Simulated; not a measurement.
A series of calculations on SiC

Part 1: A change

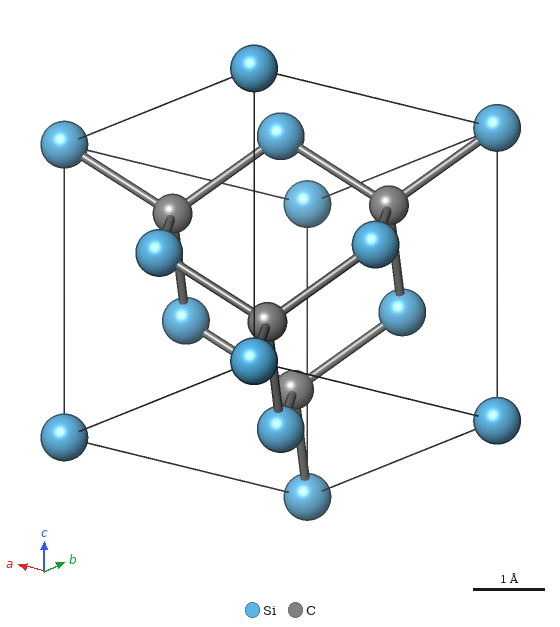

Reference structure: a symmetric starting cell of SiC. A ball-and-stick model of the conventional cell (4 times the calculation's cell), seen from a free direction. Lengths and directions refer to the drawn axes.

These are results of DFT PBE, scalar-relativistic, plane waves, PAW, not measurements. Set-up: plane-wave cutoff 420 eV; k-point mesh 12 × 12 × 12; occupations gaussian; smearing width 0.02 eV; no spin polarisation.

The variant: All lengths are scaled by +2.8 % (volume +8.7 %), the atoms keeping their fractional coordinates. No relaxation follows. The starting cell wasn't computed here and needn't be at equilibrium, so the pressure needn't be due to the change alone.

Predict the response.

The pressure is −11.5 GPa (not all of it need come from the change, since the unchanged cell can be under pressure at this level too). All forces vanish by symmetry. Near-neighbour distances before and after: C–Si 1.883 → 1.936 Å. The space group stays F-43m (No. 216).

The changed structure in the same view:

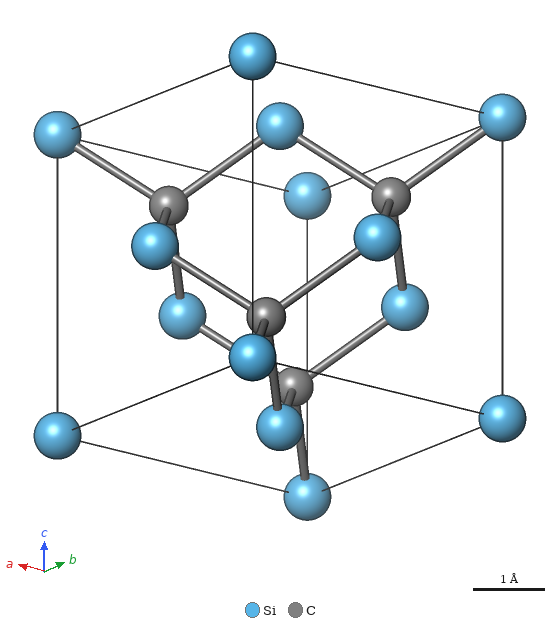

Part 2: A change

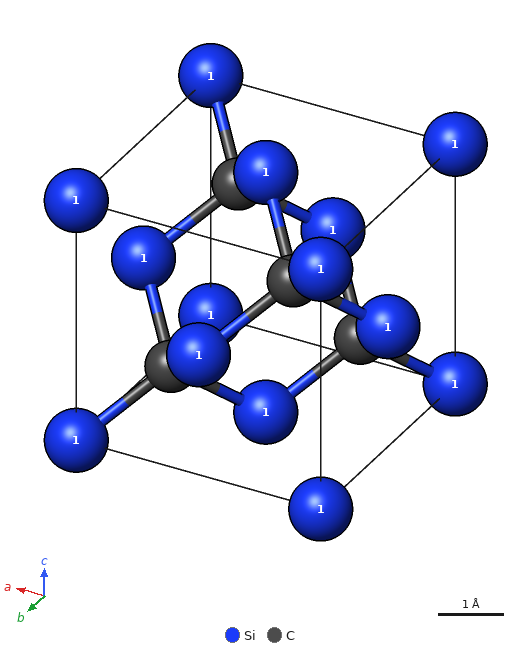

Reference structure: a symmetric starting cell of SiC. A ball-and-stick model of the conventional cell (4 times the calculation's cell), seen from a free direction. Lengths and directions refer to the drawn axes.

Method: DFT PBE, scalar-relativistic, plane waves, PAW. (plane-wave cutoff 420 eV; k-point mesh 12 × 12 × 12; occupations gaussian; smearing width 0.02 eV; no spin polarisation)

Change: All lengths are scaled by +3.3 % (volume +10.2 %), the atoms keeping their fractional coordinates. No relaxation follows. The starting cell wasn't computed here and needn't be at equilibrium, so the pressure needn't be due to the change alone.

> What is the effect?

Among the bonded contacts that change: C–Si 1.883 → 1.945 Å. The space group stays F-43m (No. 216). The pressure is −13.9 GPa (not all of it need come from the change, since the unchanged cell can be under pressure at this level too). All forces vanish by symmetry.

Drawn alike, the variant:

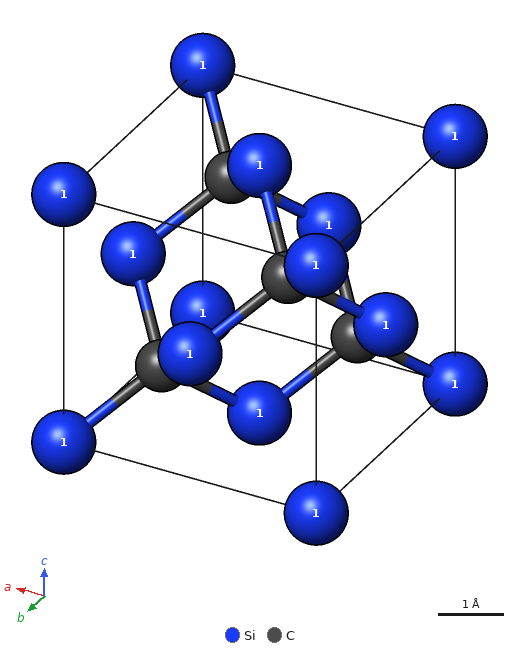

Part 3: Scan

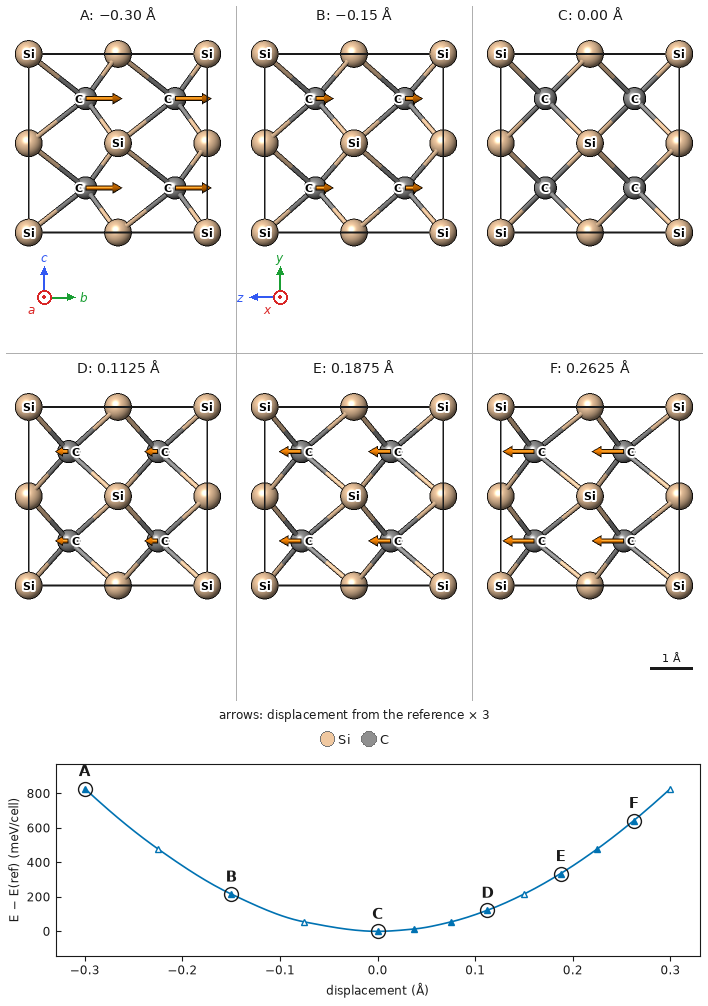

Energy scan for crystalline SiC (F-43m), in which the whole C sublattice is shifted rigidly, along Cartesian [0 0 1], all else fixed. The lettered frames are marked on the plot. Hollow markers are points alike by symmetry, not computed again. The picture is a ball-and-stick view of the conventional cell (4 times the calculation's cell), seen along the a axis. Orange arrows: displacements from the reference. Lengths and directions refer to the drawn axes.

Method: DFT PBE, scalar-relativistic, plane waves, PAW. (plane-wave cutoff 420 eV; k-point mesh 12 × 12 × 12; occupations gaussian; smearing width 0.05 eV; no spin polarisation). Energies (free energies at the smearing named) are counted from the cell as listed in its source, which wasn't relaxed.

Q: Describe the profile.

A: The lowest computed point lies at the displacement 0.00 Å (0 meV/cell). The end points stand at 829 meV/cell (−0.30 Å) and 829 meV/cell (0.30 Å). A fit over the points gives a curvature at zero of about 19 eV/Å² per cell. The well is symmetric. At the highest point the shortest interatomic distance is 1.73 Å, against 1.88 Å in the reference. The distortion takes the space group from F-43m to Imm2.

The computed points:

```tsv
displacement (Å)	E − E(ref) (meV/cell)
−0.3000	829
−0.2250	478
−0.1500	216
−0.0750	55
0.0000	0
0.0375	14
0.0750	55
0.1125	122
0.1500	216
0.1875	335
0.2250	478
0.2625	643
0.3000	829
```

Points that are alike by symmetry were computed once.

Run times: 11 of the runs behind this (PBE single point; inputs of 2 atoms) took 1.3 to 4 s of wall time each (median 3.7 s), on one thread of Arm Neoverse V1 (where recorded). Some hosts were shared, and the program was a development build.
